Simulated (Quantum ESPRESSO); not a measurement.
**Geometry relaxation of Te (part 3 of 3)**

Continued. System: Te (P3₁21, 3 atoms in the cell). Method: Kohn-Sham DFT of a periodic cell, BEEF-vdW, GBRV 1.5 PBEsol, no spin polarisation (Quantum ESPRESSO 7.5); cutoff 612.26 eV, 4×4×3 k-mesh, fermi-dirac of 0.1 eV. The structure derives from an entry of the Crystallography Open Database.

Geometry of the input (Å; fractional positions):
```
4.4540  0.0000  0.0000
-2.2270  3.8573  0.0000
0.0000  0.0000  5.9240
Te 0.7310  0.7310  0.0000
Te -0.0000  0.2690  0.6667
Te 0.2690  0.0000  0.3333
```

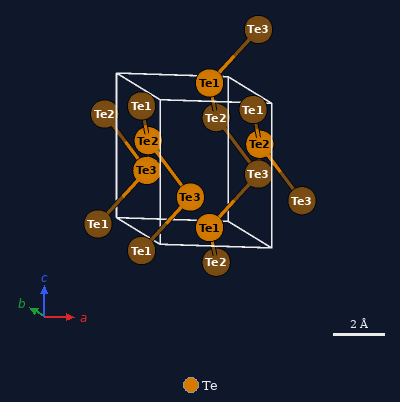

*The geometry at step 3 of the log (ball-and-stick view of the cell of the calculation, seen slightly off an axis; neighbours outside the cell are drawn fainter; atoms are numbered from 1 in the order of the input).*

The program's output, continued:
```
     new trust radius        =       0.0120039721 bohr
     new conv_thr            =            2.1E-11 Ry

ATOMIC_POSITIONS (angstrom)
Te               1.6138295523        2.7952347795        0.0000000000
Te              -0.6131704477        1.0620423690        3.9493333335
Te               1.2263408953        0.0000000000        1.9746666665

     NEW-OLD atomic charge density approx. for the potential

     Self-consistent Calculation

     iteration #  1     ecut=    45.00 Ry     beta= 0.50
     Davidson diagonalization with overlap
     ethr =  1.00E-06,  avg # of iterations =  3.7

     Threshold (ethr) on eigenvalues was too large:
     Diagonalizing with lowered threshold

     Davidson diagonalization with overlap
     ethr =  2.39E-08,  avg # of iterations =  4.0

     total energy              =     -81.17695660 Ry
     estimated scf accuracy    <       0.00000385 Ry

     iteration #  2     ecut=    45.00 Ry     beta= 0.50
     Davidson diagonalization with overlap
     ethr =  2.14E-08,  avg # of iterations =  1.0

     total energy              =     -81.17695720 Ry
     estimated scf accuracy    <       0.00000075 Ry

     iteration #  3     ecut=    45.00 Ry     beta= 0.50
     Davidson diagonalization with overlap
     ethr =  4.15E-09,  avg # of iterations =  2.0

     total energy              =     -81.17695739 Ry
     estimated scf accuracy    <       0.00000002 Ry

     iteration #  4     ecut=    45.00 Ry     beta= 0.50
     Davidson diagonalization with overlap
     ethr =  1.33E-10,  avg # of iterations =  2.6

     total energy              =     -81.17695742 Ry
     estimated scf accuracy    <          1.5E-09 Ry

     iteration #  5     ecut=    45.00 Ry     beta= 0.50
     Davidson diagonalization with overlap
     ethr =  8.33E-12,  avg # of iterations =  3.2

     total energy              =     -81.17695743 Ry
     estimated scf accuracy    <          4.9E-11 Ry

     iteration #  6     ecut=    45.00 Ry     beta= 0.50
     Davidson diagonalization with overlap
     ethr =  2.72E-13,  avg # of iterations =  4.0

     End of self-consistent calculation

          k = 0.0000 0.0000 0.0000 (  3473 PWs)   bands (ev):

    -7.7192  -4.5191  -4.5191   2.9040   3.1874   3.1874   4.1966   4.1966
     4.9278   6.9110   6.9110   7.4915  11.0826  11.0826  12.1703

          k = 0.0000 0.0000 0.2506 (  3468 PWs)   bands (ev):

    -7.3291  -6.2025  -2.8696   2.3008   3.0954   3.3776   4.4934   4.6450
     4.9626   6.3527   6.4293   6.6745  10.2364  11.2817  11.5352

          k = 0.0000 0.2887 0.0000 (  3482 PWs)   bands (ev):

    -7.3109  -4.7218  -4.4366   1.3737   2.0606   2.5257   4.3901   4.9411
     5.0743   6.6734   6.9029   7.6483   9.7830  11.4822  12.5655

          k = 0.0000 0.2887 0.2506 (  3505 PWs)   bands (ev):

    -6.9408  -5.9849  -3.4240   1.3103   1.9572   2.7665   4.3713   4.4513
     5.2689   6.7183   7.2244   7.2960   9.7556  12.1979  12.6896

          k = 0.0000-0.5774 0.0000 (  3496 PWs)   bands (ev):

    -6.6308  -5.3087  -4.3367   1.1776   1.5534   2.3010   2.3793   4.9595
     5.1107   6.6535   6.6729   8.8800   9.4984  13.6244  14.7093

          k = 0.0000-0.5774 0.2506 (  3514 PWs)   bands (ev):

    -6.3893  -5.6369  -4.3266   0.4940   1.8190   2.4020   3.7904   3.9973
     4.6343   7.4038   7.7272   8.1841  10.0416  11.9721  14.5435

          k = 0.2500 0.4330 0.0000 (  3513 PWs)   bands (ev):

    -6.6807  -4.9880  -4.6470   1.3551   1.3754   2.6346   3.2966   3.5993
     3.6423   8.0882   8.3934   8.5111  10.4528  10.8533  13.5983

          k = 0.2500 0.4330 0.2506 (  3508 PWs)   bands (ev):

    -6.3993  -5.6540  -4.2606   0.8189   1.3187   1.8573   3.5454   4.9003
     5.6154   6.6013   7.3523   8.4891  10.8798  11.6136  12.9249

          k = 0.0000 0.2887-0.2506 (  3505 PWs)   bands (ev):

    -6.9668  -5.9124  -3.5570   1.8274   2.4613   2.9267   3.3498   3.8366
     4.3142   7.3956   7.8683   8.4017  10.9678  11.4971  11.6593

     the Fermi energy is     6.0322 ev

!    total energy              =     -81.17695743 Ry
     estimated scf accuracy    <          4.5E-12 Ry
     smearing contrib. (-TS)   =      -0.00061492 Ry
     internal energy E=F+TS    =     -81.17634251 Ry

     The total energy is F=E-TS. E is the sum of the following terms:
     one-electron contribution =      10.20515546 Ry
     hartree contribution      =       3.23515953 Ry
     xc contribution           =     -44.90151937 Ry
     ewald contribution        =     -49.71513814 Ry

     convergence has been achieved in   6 iterations

     Forces acting on atoms (cartesian axes, Ry/au):

     atom    1 type  1   force =    -0.00004378   -0.00007582    0.00000000
     atom    2 type  1   force =    -0.00004378    0.00007582    0.00000000
     atom    3 type  1   force =     0.00008755   -0.00000000    0.00000000

     Total force =     0.000152     Total SCF correction =     0.000005
     Energy error            =      2.7E-05 Ry
     Gradient error          =      8.8E-05 Ry/Bohr

     number of scf cycles    =   6
     number of bfgs steps    =   5

     energy             old  =     -81.1769301703 Ry
     energy             new  =     -81.1769574309 Ry

     CASE: energy            _new < energy            _old

     new trust radius        =       0.0007823762 bohr
     new conv_thr            =            6.0E-12 Ry

ATOMIC_POSITIONS (angstrom)
Te               1.6136225445        2.7948762314        0.0000000000
Te              -0.6133774555        1.0624009171        3.9493333335
Te               1.2267549110        0.0000000000        1.9746666665

     NEW-OLD atomic charge density approx. for the potential

     Self-consistent Calculation

     iteration #  1     ecut=    45.00 Ry     beta= 0.50
     Davidson diagonalization with overlap
     ethr =  1.00E-06,  avg # of iterations =  2.0

     Threshold (ethr) on eigenvalues was too large:
     Diagonalizing with lowered threshold

     Davidson diagonalization with overlap
     ethr =  1.52E-10,  avg # of iterations =  4.3

     total energy              =     -81.17695754 Ry
     estimated scf accuracy    <       0.00000002 Ry

     iteration #  2     ecut=    45.00 Ry     beta= 0.50
     Davidson diagonalization with overlap
     ethr =  9.15E-11,  avg # of iterations =  1.0

     total energy              =     -81.17695754 Ry
     estimated scf accuracy    <          3.2E-09 Ry

     iteration #  3     ecut=    45.00 Ry     beta= 0.50
     Davidson diagonalization with overlap
     ethr =  1.78E-11,  avg # of iterations =  2.0

     total energy              =     -81.17695754 Ry
     estimated scf accuracy    <          1.0E-10 Ry

     iteration #  4     ecut=    45.00 Ry     beta= 0.50
     Davidson diagonalization with overlap
     ethr =  5.60E-13,  avg # of iterations =  2.4

     End of self-consistent calculation

          k = 0.0000 0.0000 0.0000 (  3473 PWs)   bands (ev):

    -7.7183  -4.5188  -4.5188   2.9048   3.1885   3.1885   4.1963   4.1963
     4.9262   6.9109   6.9109   7.4909  11.0834  11.0834  12.1712

          k = 0.0000 0.0000 0.2506 (  3468 PWs)   bands (ev):

    -7.3283  -6.2018  -2.8699   2.3024   3.0959   3.3778   4.4936   4.6458
     4.9622   6.3515   6.4285   6.6733  10.2363  11.2812  11.5340

          k = 0.0000 0.2887 0.0000 (  3482 PWs)   bands (ev):

    -7.3098  -4.7216  -4.4364   1.3742   2.0610   2.5256   4.3907   4.9419
     5.0746   6.6724   6.9019   7.6469   9.7821  11.4826  12.5655

          k = 0.0000 0.2887 0.2506 (  3505 PWs)   bands (ev):

    -6.9397  -5.9842  -3.4245   1.3108   1.9580   2.7665   4.3716   4.4517
     5.2688   6.7180   7.2232   7.2953   9.7546  12.1988  12.6906

          k = 0.0000-0.5774 0.0000 (  3496 PWs)   bands (ev):

    -6.6289  -5.3094  -4.3366   1.1787   1.5541   2.3004   2.3788   4.9611
     5.1115   6.6522   6.6711   8.8789   9.4978  13.6255  14.7087

          k = 0.0000-0.5774 0.2506 (  3514 PWs)   bands (ev):

    -6.3878  -5.6360  -4.3277   0.4942   1.8201   2.4022   3.7903   3.9970
     4.6340   7.4045   7.7268   8.1834  10.0402  11.9731  14.5437

          k = 0.2500 0.4330 0.0000 (  3513 PWs)   bands (ev):

    -6.6790  -4.9882  -4.6472   1.3561   1.3761   2.6348   3.2966   3.5991
     3.6416   8.0883   8.3930   8.5102  10.4525  10.8520  13.5983

          k = 0.2500 0.4330 0.2506 (  3508 PWs)   bands (ev):

    -6.3978  -5.6531  -4.2617   0.8192   1.3194   1.8571   3.5457   4.9004
     5.6159   6.6008   7.3510   8.4889  10.8796  11.6135  12.9255

          k = 0.0000 0.2887-0.2506 (  3505 PWs)   bands (ev):

    -6.9658  -5.9116  -3.5577   1.8291   2.4623   2.9270   3.3493   3.8360
     4.3128   7.3960   7.8680   8.4013  10.9681  11.4972  11.6589

     the Fermi energy is     6.0320 ev

!    total energy              =     -81.17695754 Ry
     estimated scf accuracy    <          5.2E-12 Ry
     smearing contrib. (-TS)   =      -0.00061852 Ry
     internal energy E=F+TS    =     -81.17633902 Ry

     The total energy is F=E-TS. E is the sum of the following terms:
     one-electron contribution =      10.20730898 Ry
     hartree contribution      =       3.23412633 Ry
     xc contribution           =     -44.90125291 Ry
     ewald contribution        =     -49.71652142 Ry

     convergence has been achieved in   4 iterations

     Forces acting on atoms (cartesian axes, Ry/au):

     atom    1 type  1   force =    -0.00000208   -0.00000360    0.00000000
     atom    2 type  1   force =    -0.00000208    0.00000360    0.00000000
     atom    3 type  1   force =     0.00000416    0.00000000    0.00000000

     Total force =     0.000007     Total SCF correction =     0.000001
     SCF correction compared to forces is large: reduce conv_thr to get better values
     Energy error            =      1.1E-07 Ry
     Gradient error          =      4.2E-06 Ry/Bohr

     bfgs converged in   7 scf cycles and   6 bfgs steps
     (criteria: energy <  1.0E-05 Ry, force <  4.0E-04 Ry/Bohr)

     End of BFGS Geometry Optimization

     Final energy             =     -81.1769575441 Ry

     File ./tmp/pwscf.bfgs deleted, as requested
Begin final coordinates

ATOMIC_POSITIONS (angstrom)
Te               1.6136225445        2.7948762314        0.0000000000
Te              -0.6133774555        1.0624009171        3.9493333335
Te               1.2267549110        0.0000000000        1.9746666665
End final coordinates

=------------------------------------------------------------------------------=
   JOB DONE.
=------------------------------------------------------------------------------=
```

Trajectory as extended XYZ (Å, eV, eV/Å), 7 frames, from step=0 to step=6:
```
3
Lattice="4.4540 0.0000 0.0000 -2.2270 3.8573 0.0000 0.0000 0.0000 5.9240" Properties=species:S:1:pos:R:3:forces:R:3 step=0 energy=-1104.46172
Te    1.6279    2.8197    0.0000   -0.0853  -0.1478   0.0000
Te   -0.5991    1.0376    3.9493   -0.0853   0.1478   0.0000
Te    1.1981    0.0000    1.9747    0.1706   0.0000   0.0000
3
Lattice="4.4540 0.0000 0.0000 -2.2270 3.8573 0.0000 0.0000 0.0000 5.9240" Properties=species:S:1:pos:R:3:forces:R:3 step=1 energy=-1104.46340
Te    1.6262    2.8166    0.0000   -0.0736  -0.1275   0.0000
Te   -0.6008    1.0406    3.9493   -0.0736   0.1275   0.0000
Te    1.2016    0.0000    1.9747    0.1473   0.0000   0.0000
3
Lattice="4.4540 0.0000 0.0000 -2.2270 3.8573 0.0000 0.0000 0.0000 5.9240" Properties=species:S:1:pos:R:3:forces:R:3 step=2 energy=-1104.46496
Te    1.6242    2.8133    0.0000   -0.0614  -0.1064   0.0000
Te   -0.6028    1.0440    3.9493   -0.0614   0.1064   0.0000
Te    1.2055    0.0000    1.9747    0.1228   0.0000   0.0000
3
Lattice="4.4540 0.0000 0.0000 -2.2270 3.8573 0.0000 0.0000 0.0000 5.9240" Properties=species:S:1:pos:R:3:forces:R:3 step=3 energy=-1104.46679
Te    1.6214    2.8083    0.0000   -0.0436  -0.0755   0.0000
Te   -0.6056    1.0490    3.9493   -0.0436   0.0755   0.0000
Te    1.2113    0.0000    1.9747    0.0871   0.0000   0.0000
3
Lattice="4.4540 0.0000 0.0000 -2.2270 3.8573 0.0000 0.0000 0.0000 5.9240" Properties=species:S:1:pos:R:3:forces:R:3 step=4 energy=-1104.46840
Te    1.6170    2.8007    0.0000   -0.0184  -0.0319   0.0000
Te   -0.6100    1.0565    3.9493   -0.0184   0.0319   0.0000
Te    1.2200    0.0000    1.9747    0.0368   0.0000   0.0000
3
Lattice="4.4540 0.0000 0.0000 -2.2270 3.8573 0.0000 0.0000 0.0000 5.9240" Properties=species:S:1:pos:R:3:forces:R:3 step=5 energy=-1104.46877
Te    1.6138    2.7952    0.0000   -0.0011  -0.0019   0.0000
Te   -0.6132    1.0620    3.9493   -0.0011   0.0019   0.0000
Te    1.2263    0.0000    1.9747    0.0023   0.0000   0.0000
3
Lattice="4.4540 0.0000 0.0000 -2.2270 3.8573 0.0000 0.0000 0.0000 5.9240" Properties=species:S:1:pos:R:3:forces:R:3 step=6 energy=-1104.46877
Te    1.6136    2.7949    0.0000   -0.0001  -0.0001   0.0000
Te   -0.6134    1.0624    3.9493   -0.0001   0.0001   0.0000
Te    1.2268    0.0000    1.9747    0.0001   0.0000   0.0000
```

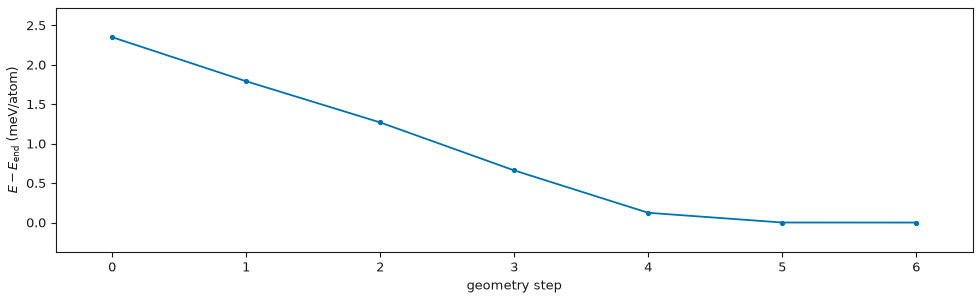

*Progress of the relaxation, step by step (steps are counted from 0).*

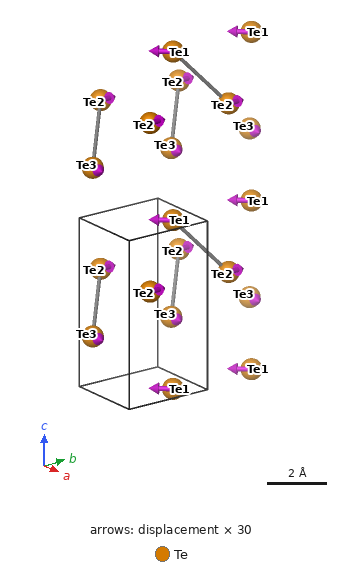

*The starting structure with the displacements as pink arrows, magnified 30 times (ball-and-stick view of the cell of the calculation, repeated 1 × 2 × 2, seen slightly off an axis).*

The largest moves, 0.029 Å, are those of Te1, Te2 and Te3. The lattice vectors keep their values. Among the contacts that change: Te1–Te2 2.865 → 2.901 Å. The space group stays P3_121 (No. 152). The energy falls by 2.4 meV per atom in 6 geometry steps. Largest force component: 0.17 eV/Å at the start, 0.00011 eV/Å at the end. (Atoms are counted from 1 in the order of the input.)

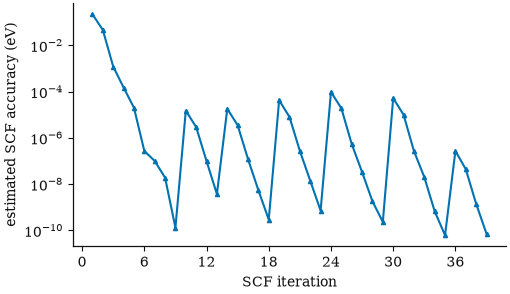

*Convergence of the self-consistent field: estimated SCF accuracy against the iteration.*

The field takes 39 iterations in all.

Key numbers:

- outcome: converged
- space group (tolerance 0.01 Å): P3₁21 (152)
- electrons treated: 18
- free energy: −1104.4688 eV
- Fermi energy: 6.032 eV
- gap on the k-point mesh: 0.74 eV
- final volume: 101.78 Å³
- largest force (length of the vector) at the end: under 0.001 eV/Å
- final cell: a = 4.454 Å, b = 4.454 Å, c = 5.924 Å, α = 90.00°, β = 90.00°, γ = 120.00°
- hardware: 1 thread of AMD EPYC (Zen 3), 24 GiB of memory available, shared host
- wall time: 2.4 min
- peak memory: 0.23 GiB

Notes:

Further notes kept with the run: potentials made for another functional. Notes on the run: SCF correction compared to forces is large. Points of doubt noted for this run: potentials made for another functional.
